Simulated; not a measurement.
# Mending a geometry relaxation on SnAs

System: SnAs (I4/mmm, 4 atoms in the cell).
Method of run A: DFT, PBE, plane waves, PAW.

The structure derives from an entry of the Crystallography Open Database. Text and figures count atoms from 1; the logs count them from 0 in places.

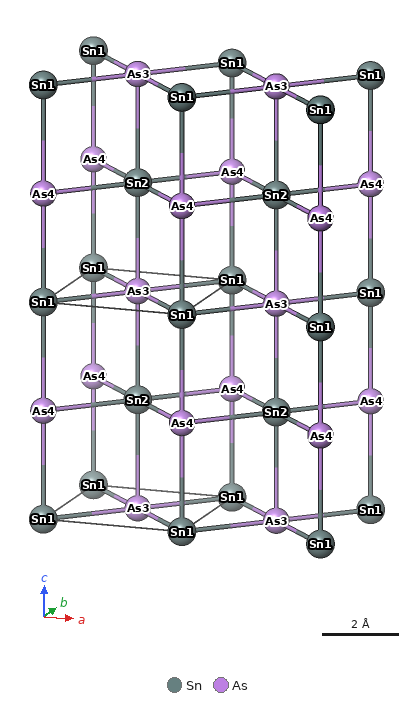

The input geometry (ball-and-stick view of the cell of the calculation, repeated 2 × 1 × 2, seen slightly off an axis; atoms are numbered from 1 in the order of the input). Near neighbours in the crystal (not all of them lie inside the picture): Sn has 6 As at 2.77 to 2.98 Å; As has 6 Sn at 2.77 to 2.98 Å.

**Input, run A**
```yaml
crystal:
  lattice:
    - [2.7706827808, 2.7706827808, 0.0]
    - [-2.7706827808, 2.7706827808, 0.0]
    - [0.0, 0.0, 5.9591439076]
  atoms:
    - { symbol: SNx, position: [0.0, 0.0, 0.0] }
    - { symbol: Sn, position: [0.5, 0.5, 0.5] }
    - { symbol: As, position: [0.5, 0.5, 0.0] }
    - { symbol: As, position: [0.0, 0.0, 0.5] }
basis:
  ecutwfc: 420
kpoints:
  mp_grid: { grid: [10, 10, 8] }
hamiltonian:
  xc: pbe
scf:
  occupations: { method: gaussian, width: 0.1 }
  max_iter: 75
output:
  forces: true
  eigenvalues: true
  stress: true
relax:
  adjacent_minimum: "off"
  f_tol: 0.008
  max_steps: 40
  cell: { stress_tol: 0.015, fix: [a, b, gamma] }
```

Launched with:
```bash
dft run input.yaml --threads 1 --pin off --max-ram 1331MiB --backend cpu --events-out ev --progress --plain --runs-dir out
```

Hardware: 1 CPU thread, shared host.

**Output (run A)**
```
Error: YAML parse error: error: line 7 column 17: `SNx` is not an element symbol (H … Og, case-exact)
 --> <input>:7:17
  |
5 |     - [0.0, 0.0, 5.9591439076]
6 |   atoms:
7 |     - { symbol: SNx, position: [0.0, 0.0, 0.0] }
  |                 ^ `SNx` is not an element symbol (H … Og, case-exact)
8 |     - { symbol: Sn, position: [0.5, 0.5, 0.5] }
9 |     - { symbol: As, position: [0.5, 0.5, 0.0] }
  |
```

> Diagnose this run and give a change of the input that cures it.

The input was spoiled on purpose: an unknown element (`crystal.atoms[0].symbol`). The program refused the input: “YAML parse error: error: line 7 column 17: `SNx` is not an element symbol (H … Og, case-exact) --> <input>:7:17 | 5 | - [0.0, 0.0, 5.9591439076] 6 | atoms: 7 | - { symbol: SNx, position: [0.0, 0.0, 0.0] } | ^ `SNx` is not an element symbol (H … Og, case-exact) 8 | - { symbol: Sn, position: [0.5, 0.5, 0.5] } 9 | - { …”

A run of the same system that converges differs from this input as follows (lines with − go, lines with + come):
```diff
-    - { symbol: SNx, position: [0.0, 0.0, 0.0] }
+    - { symbol: Sn, position: [0.0, 0.0, 0.0] }
-  max_iter: 75
```

**Output, shortened to warnings, some set-up lines, iterations and results (run B)**
```
Basis set: ecut = 420 eV, 1795 PW (Γ), exchange–correlation on 54×54×80 points (8 copies of the dense FFT grid, shifted against one another)
Symmetry: 32 space group operations
k-points: 105 of 800
Initial density: superposition of atomic densities (neutral atoms: chi_scale 0, normalization atom), corrected by the library's trained network
[...]
SCF iter   1: F=—  HF=-21760.703976 eV  |F-HF|=—  |Δ(HF+E_count)|=         —  Δρ=1.42e-3  dr2=1.93e-3  ethr=1.77e-3  ⟨swp⟩=6.4  Hψ=14840  notcnv=0  defer=11
SCF iter   2: F=—  HF=-21760.701962 eV  |F-HF|=—  |Δ(HF+E_count)|=   2.01e-3  Δρ=6.72e-4  dr2=5.34e-4  ethr=3.33e-6  ⟨swp⟩=2.0  Hψ=6488  notcnv=0  defer=14
SCF iter   3: F=—  HF=-21760.701869 eV  |F-HF|=—  |Δ(HF+E_count)|=   9.34e-5  Δρ=2.79e-4  dr2=9.25e-5  ethr=9.21e-7  ⟨swp⟩=2.0  Hψ=5531  notcnv=0  defer=14
SCF iter   4: F=—  HF=-21760.701892 eV  |F-HF|=—  |Δ(HF+E_count)|=   2.35e-5  Δρ=1.11e-4  dr2=8.31e-6  ethr=1.60e-7  ⟨swp⟩=2.0  Hψ=4492  notcnv=0  defer=14
SCF iter   5: F=—  HF=-21760.701891 eV  |F-HF|=—  |Δ(HF+E_count)|=   1.58e-6  Δρ=1.29e-5  dr2=1.62e-7  ethr=1.43e-8  ⟨swp⟩=2.0  Hψ=5542  notcnv=0  defer=14
[... 25 lines ...]
SCF iter   4: F=—  HF=-21760.702738 eV  |F-HF|=—  |Δ(HF+E_count)|=  3.78e-10  Δρ=1.63e-7  dr2=3.11e-11  ethr=1.00e-12  ⟨swp⟩=2.0  Hψ=4626  notcnv=0
SCF iter   5: F=—  HF=-21760.702738 eV  |F-HF|=—  |Δ(HF+E_count)|=  1.82e-11  Δρ=6.77e-8  dr2=5.56e-12  ethr=1.00e-12  ⟨swp⟩=1.0  Hψ=3675  notcnv=0
SCF iter   6: F=-21760.702738 eV  HF=-21760.702738 eV  |F-HF|=3.64e-12  |Δ(HF+E_count)|=    0.00e0  Δρ=3.20e-8  dr2=1.39e-12  ethr=1.00e-12  ⟨swp⟩=5.3  Hψ=14394  notcnv=0
SCF 5 converged in 6 iterations: F = -21760.702738 eV  dr2 = 1.39e-12
relax step   5: F+E_penalty+E_count = -21760.70273850 eV  Δ(F+E_penalty+E_count) = +1.047e-4 eV  max|allowed force component| = 9.338e-29 eV/Å  Δτ_max = 0.0000 Å  P = +6.120 …
basis re-selected at this cell: Δ(F+E_penalty+E_count) = +1.047e-4 eV, ΔP = -0.000 GPa vs the last step (what re-selecting the basis moved, of the pressure what is left beyond the Pulay correction that the steps carried, after the strain that the cell walked since its last selection, with what the …
SCF converged after 6 iterations
Free energy (F): -21760.702738 eV
Harris-Foulkes:  -21760.702738 eV  (|F-HF|=3.64e-12)
Internal energy: -21760.697311 eV  (E = F + TS)
E sigma→0 (E₀):  -21760.700025 eV
Entropy (-TS):   -0.005427 eV (-1.357 meV/atom)
Fermi energy:    11.597987 eV
--- Per-component energies (eV) ---
  E_band       = -570.933261
  E_kinetic    = 582.594092
  E_local      = -4876.124145  (includes V_loc(G=0)·N_el)
  E_nonlocal   = -1405.594626
  E_hartree    = 2863.983202
  E_xc         = -925.439289
  E_vxc        = -353.198498  (∫ρ·V_xc dr)
  E_paw        = -11943.261528  (= ΣΔE_a)
  E_vpaw       = -246.576554  (= ΣTr[D̂ρ^β])
  E_aug_tail   = 0.000014  (compensation charges beyond the density's cutoff)
  E_ewald      = -6056.855030
  E_smearing   = -0.005427  (= −TS)
  E_closure    = 0.000000  (closes the sum)
  Σ components = -21760.702738   (vs F -21760.702738, Δ=0.00e0)
--- Forces (eV/Å), atoms counted from 1 ---
  atom   1  Sn     0.00000000    -0.00000000     0.00000000
  atom   2  Sn     0.00000000    -0.00000000     0.00000000
  atom   3  As     0.00000000     0.00000000     0.00000000
  atom   4  As     0.00000000     0.00000000     0.00000000
  max |Σ_I F_I| component: 3.49e-28 eV/Å
--- Stress (GPa, compression-positive) ---
        9.180374      -0.000000      -0.000000
       -0.000000       9.180374      -0.000000
       -0.000000      -0.000000      -0.001677
  P = ⅓ Tr σ = 6.1197 GPa (61.197 kbar)
--- Relaxed structure (4 steps of the walk, 4 accepted, 1 SCFs on fresh bases) ---
  F+E_penalty+E_count = -21760.70273850 eV   max|allowed force component| = 9.338e-29 eV/Å   (the final SCF, on the basis selected at the relaxed cell)
  cell:  # Å, volume = 91.0539 Å³
    - [2.7706827808, 2.7706827808, 0.0]
    - [-2.7706827808, 2.7706827808, 0.0]
    - [0.0, 0.0, 5.930548511005033]
  atoms:
    - { symbol: Sn, position: [1.2347638107925254e-49, 1.7397822094067552e-46, 0.0] }
    - { symbol: Sn, position: [0.49999999999999994, 0.49999999999999994, 0.5] }
[...]
```

**The two runs side by side**

```csv
quantity,run A,run B
outcome,refused,converged
free energy per atom (eV),–,−5440.1757
gap on the mesh (eV),–,0.00
pressure (GPa),–,6.12
volume per atom (Å³),–,22.76
largest force (eV/Å),–,0.000
SCF iterations,–,25
irreducible k-points,–,105
```
